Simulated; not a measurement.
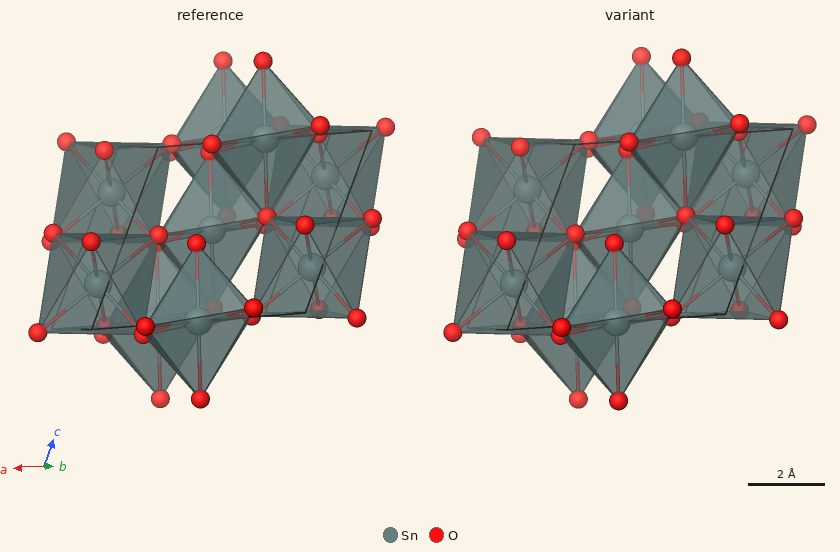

Left: crystalline SnO2. Right: the same structure after one change, at the same scale. The picture is a polyhedral view of the cell of the calculation, seen from a free direction.

The calculation used DFT r2SCAN, scalar-relativistic, plane waves, PAW. Settings: plane-wave cutoff 500 eV; k-point mesh 6 × 6 × 6; occupations gaussian; smearing width 0.02 eV; no spin polarisation.

Which change leads from the left to the right?

The volume is changed by +6.0 %. The cell's shape and the atoms are relaxed at that volume.

And its effect?

It costs 24.2 meV per atom. Pressure: 0.0 GPa before, −10.1 GPa after. The gap on the k-mesh goes from 1.77 to 1.19 eV. Cell: a = b = c 5.736 → 5.850 Å (+2.0 %), α 112.2° → 113.0°, β 108.1° → 107.8°, γ 108.1° → 107.8°. Volume +6.0 %. The largest moves relative to the cell, 0.010 Å, are those of O atoms. Sn stays in place. Some distances before and after: O–Sn 2.064 → 2.091 to 2.120 Å. The space group, which depends on the tolerance, stays P4_2/mnm (No. 136).

Wall time of the runs with 12 atoms in the input: r2SCAN fixed-volume relaxation, 79 s; r2SCAN cell relaxation, 2.2 min. They ran on 2 threads of Arm Neoverse V2. Each time covers all that its run computed. The hosts were shared, and the program was a development build.
